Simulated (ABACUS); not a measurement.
# MgTe: geometry relaxation (part 2 of 2)

The same run, continued: MgTe (Fm-3m, 2 atoms in the cell); Kohn-Sham DFT of a periodic cell, PBE with D3, PseudoDojo NC SR 0.4.1 PBE standard, no spin polarisation (ABACUS 3.10.1); cutoff 1142.88 eV, 6×6×6 k-mesh, fermi-dirac of 0.05 eV. The structure derives from a Materials Project entry. It belongs to a series of runs on one base structure; here: dispersion = D3.

Geometry of the input (Å; fractional positions):
```
0.0000  2.9724  2.9724
2.9724  0.0000  2.9724
2.9724  2.9724  0.0000
Te 0.5000  0.5000  0.5000
Mg 0.0000  0.0000  0.0000
```

**What the program printed, continued**
```
----------------------------------------------------------

 charge density convergence is achieved
 final etot is -4471.7814361 eV
 EFERMI = 8.0880282962 eV

 STATE ENERGY(eV) AND OCCUPATIONS    NSPIN == 1
[... levels at 4 further k points ...]

------------------------------------------------------------------------------------------
 TOTAL-FORCE (eV/Angstrom)
------------------------------------------------------------------------------------------
                       Te1         0.0000000000         0.0000000000         0.0000000000
                       Mg1         0.0000000000         0.0000000000         0.0000000000
------------------------------------------------------------------------------------------

----------------------------------------------------------------
 TOTAL-STRESS (KBAR)
----------------------------------------------------------------
        -6.1877206621         0.0000000000        -0.0000000000
        -0.0000000000        -6.1877206621         0.0000000000
        -0.0000000000         0.0000000000        -6.1877206621
----------------------------------------------------------------
 TOTAL-PRESSURE: -6.187721 KBAR

 Largest gradient in force is 0.000000 eV/A.
 Threshold is 0.010000 eV/A.

 Largest gradient in stress is 6.187721 kbar.
 Threshold is 0.500000 kbar.

 Relaxation is not converged yet!
CARTESIAN COORDINATES ( UNIT =       1.889726124600 Bohr ).
    atom                   x                   y                   z     mag                  vx                  vy                  vz
tauc_Te1            2.9573216459        2.9573216459        2.9573216459  0.0000        0.0000000000        0.0000000000        0.0000000000
tauc_Mg1            0.0000000000        0.0000000000        0.0000000000  0.0000        0.0000000000        0.0000000000        0.0000000000

                          Volume (Bohr^3) = 349.077842
                             Volume (A^3) = 51.727938

 Lattice vectors: (Cartesian coordinate: in unit of a_0)
            +0.000000           +2.957322           +2.957322
            +2.957322           +0.000000           +2.957322
            +2.957322           +2.957322           +0.000000
 Reciprocal vectors: (Cartesian coordinate: in unit of 2 pi/a_0)
            -0.169072           +0.169072           +0.169072
            +0.169072           -0.169072           +0.169072
            +0.169072           +0.169072           -0.169072

 -------------------------------------------
 STEP OF RELAXATION : 2
 -------------------------------------------

[... set-up of the moved cell ...]

 PW ALGORITHM --------------- ION=   2  ELEC=   1--------------------------------
 Notice: Threshold on eigenvalues was too large.
 hsover_error=0.260000 > DRHO=0.000023
 Origin diag ethr = 0.010000
 New diag ethr = 0.000000

 Density error is 0.000010803576
                          Error Threshold = 0.000000088728
----------------------------------------------------------
     Energy           Rydberg                 eV
----------------------------------------------------------
 E_KohnSham     -328.6698387414      -4471.7825676247
 E_Harris       -328.6663972224      -4471.7357433559
 E_Fermi        0.6095040066         8.2927274435
----------------------------------------------------------

[... 2 further cycles ...]
 PW ALGORITHM --------------- ION=   2  ELEC=   4--------------------------------

 Density error is 0.000000000670
                          Error Threshold = 0.000000000283
----------------------------------------------------------
     Energy           Rydberg                 eV
----------------------------------------------------------
 E_KohnSham     -328.6698405283      -4471.7825919359
 E_KS(sigma->0) -328.6698322443      -4471.7824792262
 E_Harris       -328.6697506966      -4471.7813697135
 E_band         -43.5515384062       -592.5490789907
 E_one_elec     -179.6668537635      -2444.4929529169
 E_Hartree      93.4649924153        1271.6564603743
 E_xc           -65.1952408821       -887.0267584792
 E_Ewald        -177.2314132721      -2411.3570850939
 E_entropy(-TS) -0.0000165680        -0.0002254194
 E_descf        0.0000000000         0.0000000000
 E_vdwD3        -0.0413084577        -0.5620304008
 E_exx          0.0000000000         0.0000000000
 E_Fermi        0.6095164825         8.2928971864
----------------------------------------------------------

 charge density convergence is achieved
 final etot is -4471.78259193590 eV
 EFERMI = 8.29289718636 eV

 STATE ENERGY(eV) AND OCCUPATIONS    NSPIN == 1
[... levels at 4 further k points ...]

------------------------------------------------------------------------------------------
 TOTAL-FORCE (eV/Angstrom)
------------------------------------------------------------------------------------------
                       Te1         0.0000000000         0.0000000000         0.0000000000
                       Mg1         0.0000000000         0.0000000000         0.0000000000
------------------------------------------------------------------------------------------

----------------------------------------------------------------
 TOTAL-STRESS (KBAR)
----------------------------------------------------------------
         1.4836389900        -0.0000000000         0.0000000000
        -0.0000000000         1.4836389900         0.0000000000
        -0.0000000000         0.0000000000         1.4836389900
----------------------------------------------------------------
 TOTAL-PRESSURE: 1.483639 KBAR

 Largest gradient in force is 0.000000 eV/A.
 Threshold is 0.010000 eV/A.

 Largest gradient in stress is 1.483639 kbar.
 Threshold is 0.500000 kbar.

 Relaxation is not converged yet!
CARTESIAN COORDINATES ( UNIT =       1.889726124600 Bohr ).
    atom                   x                   y                   z     mag                  vx                  vy                  vz
tauc_Te1            2.9602864502        2.9602864502        2.9602864502  0.0000        0.0000000000        0.0000000000        0.0000000000
tauc_Mg1            0.0000000000        0.0000000000        0.0000000000  0.0000        0.0000000000        0.0000000000        0.0000000000

                          Volume (Bohr^3) = 350.128779
                             Volume (A^3) = 51.883670

 Lattice vectors: (Cartesian coordinate: in unit of a_0)
            -0.000000           +2.960286           +2.960286
            +2.960286           +0.000000           +2.960286
            +2.960286           +2.960286           -0.000000
 Reciprocal vectors: (Cartesian coordinate: in unit of 2 pi/a_0)
            -0.168903           +0.168903           +0.168903
            +0.168903           -0.168903           +0.168903
            +0.168903           +0.168903           -0.168903

 -------------------------------------------
 STEP OF RELAXATION : 3
 -------------------------------------------

[... set-up of the moved cell ...]

 PW ALGORITHM --------------- ION=   3  ELEC=   1--------------------------------
 Notice: Threshold on eigenvalues was too large.
 hsover_error=0.260000 > DRHO=0.000013
 Origin diag ethr = 0.010000
 New diag ethr = 0.000000

 Density error is 0.000015381782
                          Error Threshold = 0.000000050099
----------------------------------------------------------
     Energy           Rydberg                 eV
----------------------------------------------------------
 E_KohnSham     -328.6698431879      -4471.7826281222
 E_Harris       -328.6735260259      -4471.8327357035
 E_Fermi        0.6065485007         8.2525157230
----------------------------------------------------------

[... 2 further cycles ...]
 PW ALGORITHM --------------- ION=   3  ELEC=   4--------------------------------

 Density error is 0.000000000708
                          Error Threshold = 0.000000000391
----------------------------------------------------------
     Energy           Rydberg                 eV
----------------------------------------------------------
 E_KohnSham     -328.6698456734      -4471.7826619386
 E_KS(sigma->0) -328.6698372317      -4471.7825470839
 E_Harris       -328.6698499729      -4471.7827204361
 E_band         -43.6207477429       -593.4907203241
 E_one_elec     -179.9544248762      -2448.4055586294
 E_Hartree      93.5723616570        1273.1172938520
 E_xc           -65.1926491950       -886.9914967671
 E_Ewald        -177.0539113722      -2408.9420478483
 E_entropy(-TS) -0.0000168833        -0.0002297093
 E_descf        0.0000000000         0.0000000000
 E_vdwD3        -0.0412050037        -0.5606228366
 E_exx          0.0000000000         0.0000000000
 E_Fermi        0.6065333804         8.2523100002
----------------------------------------------------------

 charge density convergence is achieved
 final etot is -4471.78266193859 eV
 EFERMI = 8.25231000022 eV

 STATE ENERGY(eV) AND OCCUPATIONS    NSPIN == 1
 1/4 kpoint (Cartesian) = 0.00000 0.00000 0.00000 (4645 pws)
       1     -68.133391       0.009259
       2     -34.884223       0.009259
       3     -34.884223       0.009259
       4     -34.884223       0.009259
       5     -27.783002       0.009259
       6     -27.783002       0.009259
       7     -27.772313       0.009259
       8     -27.772313       0.009259
       9     -27.772313       0.009259
      10      -3.482473       0.009259
      11       8.015560       0.009179
      12       8.015560       0.009179
      13       8.015560       0.009179
      14      10.276801       0.000000
      15      14.054241       0.000000
      16      14.054241       0.000000
      17      14.054241       0.000000

 2/4 kpoint (Cartesian) = 0.02815 0.02815 0.02815 (4630 pws)
       1     -68.133384       0.074074
       2     -34.884491       0.074074
       3     -34.884302       0.074074
       4     -34.884302       0.074074
       5     -27.782877       0.074074
       6     -27.782877       0.074074
       7     -27.772114       0.074074
       8     -27.771914       0.074074
       9     -27.771914       0.074074
      10      -3.251688       0.074074
      11       6.192922       0.074074
      12       7.861640       0.074044
      13       7.861640       0.074044
      14      11.403476       0.000000
      15      14.019208       0.000000
      16      14.052838       0.000000
      17      14.052838       0.000000

 3/4 kpoint (Cartesian) = 0.05630 0.05630 0.05630 (4609 pws)
       1     -68.133368       0.074074
       2     -34.885032       0.074074
       3     -34.884461       0.074074
       4     -34.884461       0.074074
       5     -27.782673       0.074074
       6     -27.782673       0.074074
       7     -27.771718       0.074074
       8     -27.771076       0.074074
       9     -27.771076       0.074074
      10      -2.686266       0.074074
      11       4.040771       0.074074
      12       7.604948       0.074074
      13       7.604948       0.074074
      14      11.366374       0.000000
      15      12.909758       0.000000
      16      12.909758       0.000000
      17      14.552836       0.000000

 4/4 kpoint (Cartesian) = 0.08445 0.08445 0.08445 (4584 pws)
       1     -68.133361       0.037037
       2     -34.885301       0.037037
       3     -34.884541       0.037037
       4     -34.884541       0.037037
       5     -27.782590       0.037037
       6     -27.782590       0.037037
       7     -27.771514       0.037037
       8     -27.770637       0.037037
       9     -27.770637       0.037037
      10      -2.316341       0.037037
      11       3.103516       0.037037
      12       7.495555       0.037037
      13       7.495555       0.037037
      14      11.210702       0.000000
      15      12.478967       0.000000
      16      12.478967       0.000000
      17      14.216064       0.000000

------------------------------------------------------------------------------------------
 TOTAL-FORCE (eV/Angstrom)
------------------------------------------------------------------------------------------
                       Te1         0.0000000000         0.0000000000         0.0000000000
                       Mg1         0.0000000000         0.0000000000         0.0000000000
------------------------------------------------------------------------------------------

----------------------------------------------------------------
 TOTAL-STRESS (KBAR)
----------------------------------------------------------------
        -0.0399853957        -0.0000000000        -0.0000000000
        -0.0000000000        -0.0399853957         0.0000000000
        -0.0000000000         0.0000000000        -0.0399853957
----------------------------------------------------------------
 TOTAL-PRESSURE: -0.039985 KBAR

 Largest gradient in force is 0.000000 eV/A.
 Threshold is 0.010000 eV/A.

 Largest gradient in stress is 0.039985 kbar.
 Threshold is 0.500000 kbar.

 Relaxation is converged!

 --------------------------------------------
 !FINAL_ETOT_IS -4471.7826619385887170 eV
 --------------------------------------------
```

**Standard output**
```
ABACUS v3.10.1

               Atomic-orbital Based Ab-initio Computation at UStc

%%%%%%%%%%%%%%%%%%%%%%%%%%%%%%%%%%%%%%%%%%%%%%%%%%%%%%%%%%%%%%%%%%%%%%%%%%%%%%%%%%%%%%%%%%%%%%%%%%%%%%%%%
 Warning: the number of valence electrons in pseudopotential > 6 for Te: [Kr] 4d10 5s2 5p4
 Warning: the number of valence electrons in pseudopotential > 2 for Mg: [Ne] 3s2
 Pseudopotentials with additional electrons can yield (more) accurate outcomes, but may be less efficient.
 If you're confident that your chosen pseudopotential is appropriate, you can safely ignore this warning.
%%%%%%%%%%%%%%%%%%%%%%%%%%%%%%%%%%%%%%%%%%%%%%%%%%%%%%%%%%%%%%%%%%%%%%%%%%%%%%%%%%%%%%%%%%%%%%%%%%%%%%%%%

 UNIFORM GRID DIM        : 48 * 48 * 48
 UNIFORM GRID DIM(BIG)   : 48 * 48 * 48
 ---------------------------------------------------------
 Cell relaxation calculations
 ---------------------------------------------------------
 SPIN    KPOINTS         PROCESSORS  THREADS
 1       16              4           4
 ---------------------------------------------------------
 Use plane wave basis
 ---------------------------------------------------------
 ELEMENT NATOM       XC
 Te      1
 Mg      1
 ---------------------------------------------------------
 Initial plane wave basis and FFT box
 ---------------------------------------------------------
 -------------------------------------------
 STEP OF RELAXATION : 1
 -------------------------------------------
 START CHARGE      : atomic
 ITER       ETOT/eV          EDIFF/eV         DRHO
 DA1     -4.47168895e+03   0.00000000e+00   5.0079e-02
 DA2     -4.47177920e+03  -9.02479833e-02   2.0054e-03
 DA3     -4.47178112e+03  -1.91777219e-03   1.8007e-04
 DA4     -4.47178142e+03  -3.03748971e-04   3.8118e-06
 DA5     -4.47178144e+03  -1.58804357e-05   3.0163e-07
 DA6     -4.47178144e+03  -8.79234959e-07   6.4564e-08
 DA7     -4.47178144e+03  -8.12752431e-08   3.6392e-09
----------------------------------------------------------------
 TOTAL-STRESS (KBAR)
----------------------------------------------------------------
        -6.1877206621         0.0000000000        -0.0000000000
        -0.0000000000        -6.1877206621         0.0000000000
        -0.0000000000         0.0000000000        -6.1877206621
----------------------------------------------------------------
 TOTAL-PRESSURE: -6.187721 KBAR

 ETOT DIFF (eV)       : 0.000000
 LARGEST GRAD (eV/A)  : 0.000000
 -------------------------------------------
 STEP OF RELAXATION : 2
 -------------------------------------------
 ITER       ETOT/eV          EDIFF/eV         DRHO
 DA1     -4.47178257e+03   0.00000000e+00   1.0804e-05
 DA2     -4.47178259e+03  -2.38000035e-05   5.7139e-07
 DA3     -4.47178259e+03  -4.30029709e-07   7.3627e-08
 DA4     -4.47178259e+03  -8.11770220e-08   6.6983e-10
----------------------------------------------------------------
 TOTAL-STRESS (KBAR)
----------------------------------------------------------------
         1.4836389900        -0.0000000000         0.0000000000
        -0.0000000000         1.4836389900         0.0000000000
        -0.0000000000         0.0000000000         1.4836389900
----------------------------------------------------------------
 TOTAL-PRESSURE: 1.483639 KBAR

 ETOT DIFF (eV)       : -0.001156
 LARGEST GRAD (eV/A)  : 0.000000
 -------------------------------------------
 STEP OF RELAXATION : 3
 -------------------------------------------
 ITER       ETOT/eV          EDIFF/eV         DRHO
 DA1     -4.47178263e+03   0.00000000e+00   1.5382e-05
 DA2     -4.47178266e+03  -3.31334755e-05   8.1138e-07
 DA3     -4.47178266e+03  -5.55830041e-07   1.0172e-07
 DA4     -4.47178266e+03  -1.27115875e-07   7.0756e-10
----------------------------------------------------------------
 TOTAL-STRESS (KBAR)
----------------------------------------------------------------
        -0.0399853957        -0.0000000000        -0.0000000000
        -0.0000000000        -0.0399853957         0.0000000000
        -0.0000000000         0.0000000000        -0.0399853957
----------------------------------------------------------------
 TOTAL-PRESSURE: -0.039985 KBAR

 ETOT DIFF (eV)       : -0.000070
 LARGEST GRAD (eV/A)  : 0.000000
```

**Trajectory as extended XYZ (Å, eV, eV/Å), 3 frames, from step=0 to step=2**
```
2
Lattice="0.0000 2.9724 2.9724 2.9724 0.0000 2.9724 2.9724 2.9724 0.0000" Properties=species:S:1:pos:R:3:forces:R:3 step=0 energy=-4471.78144 pressure_GPa=-0.62
Te    2.9724    2.9724    2.9724    0.0000   0.0000   0.0000
Mg    0.0000    0.0000    0.0000    0.0000   0.0000   0.0000
2
Lattice="0.0000 2.9573 2.9573 2.9573 0.0000 2.9573 2.9573 2.9573 0.0000" Properties=species:S:1:pos:R:3:forces:R:3 step=1 energy=-4471.78259 pressure_GPa=0.15
Te    2.9573    2.9573    2.9573    0.0000   0.0000   0.0000
Mg    0.0000    0.0000    0.0000    0.0000   0.0000   0.0000
2
Lattice="-0.0000 2.9603 2.9603 2.9603 0.0000 2.9603 2.9603 2.9603 -0.0000" Properties=species:S:1:pos:R:3:forces:R:3 step=2 energy=-4471.78266 pressure_GPa=-0.00
Te    2.9603    2.9603    2.9603    0.0000   0.0000   0.0000
Mg    0.0000    0.0000    0.0000    0.0000   0.0000   0.0000
```

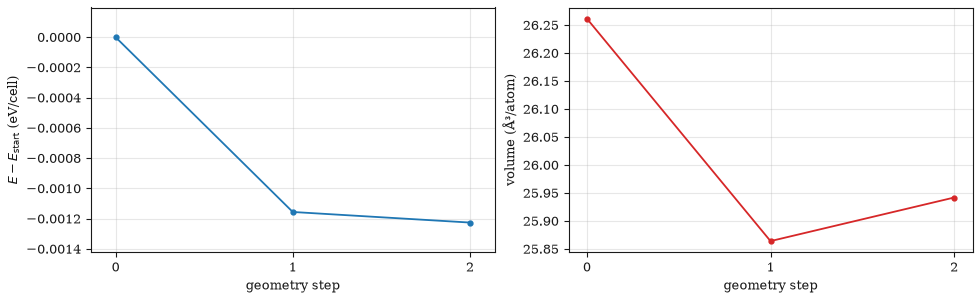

Progress of the relaxation, step by step (steps are counted from 0). Over 2 geometry steps the energy falls by 1.2 meV per cell of the calculation. All forces vanish by symmetry, so only the cell relaxes. The pressure goes from −0.62 to 0.00 GPa. The atoms keep their places relative to the cell (all moves are under 0.005 Å). Cell: a = b = c 5.945 → 5.921 Å (−0.4 %). Volume −1.2 %. Among the contacts that change: Te1–Mg2 2.972 → 2.960 Å. The space group stays Fm-3m (No. 225). (Atoms are counted from 1 in the order of the input.)

**Key numbers**

| quantity | value |
| --- | --- |
| outcome | converged |
| space group (tolerance 0.01 Å) | Fm-3m (225) |
| electrons treated | 26 |
| free energy | −4471.7827 eV |
| dispersion energy | −0.5606 eV |
| Fermi energy | 8.252 eV |
| gap on the k-point mesh | 0.45 eV |
| pressure | 0.00 GPa |
| final volume | 51.88 Å³ |
| largest force (length of the vector) at the end | under 0.001 eV/Å |
| final cell | a = 4.186 Å, b = 4.186 Å, c = 4.186 Å, α = 60.00°, β = 60.00°, γ = 60.00° |

Hardware: 4 MPI ranks of Intel Xeon at 2.6 GHz (Ice Lake). The host was shared with other jobs.
